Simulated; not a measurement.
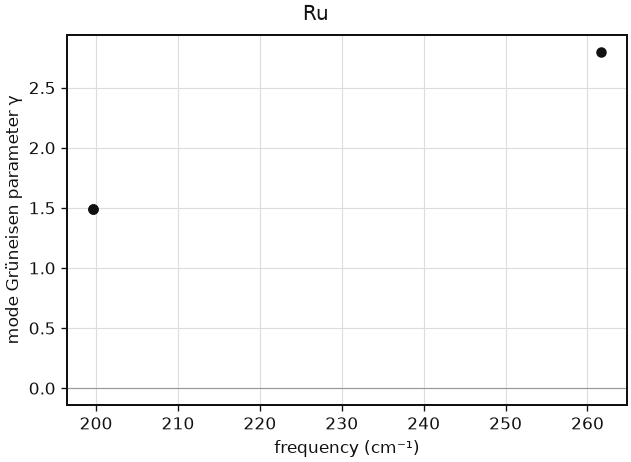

Plotted: mode Grüneisen parameters against frequency for Ru, space group P6_3/mmc (No. 194).

Structure:
```
CELL_PARAMETERS angstrom
2.69169 0.00000 0.00000
-1.34585 2.33107 0.00000
0.00000 0.00000 4.25174
ATOMIC_POSITIONS crystal
Ru 0.33333 0.66667 0.25000
Ru 0.66667 0.33333 0.75000
```

Method: mode Grüneisen parameters, minus d ln(frequency) over d ln(volume), from cells at 0.98 and 1.02 times the rest volume with shape and atoms relaxed, modes matched by rank; plane waves with PAW datasets, Γ-centred k mesh. Level: PBEsol, no spin polarisation.

```tsv
setting	value
wave cutoff	420 eV
k mesh	18×18×10
occupations	Fermi–Dirac
smearing width	0.15 eV
phonon method	linear response
q mesh	1×1×1
```

Question: What range do the mode Grüneisen parameters cover, and does any mode soften under pressure?

Answer: They run from 1.49 to 2.80; none is negative, so every mode shown stiffens under compression.

Keep in mind: metal sensitive to the k mesh.

Wall time of the runs: PBEsol fixed-volume relaxation (2 runs, 2 atoms), 8.5 to 9 s each; PBEsol cell relaxation (2 atoms), 9.4 s; PBEsol phonon run (3 runs), 28 to 29 s each. They ran on one thread of AMD EPYC 9R45 (Zen 5). Each time covers all that its run computed. The hosts were shared, and the program was a development build.
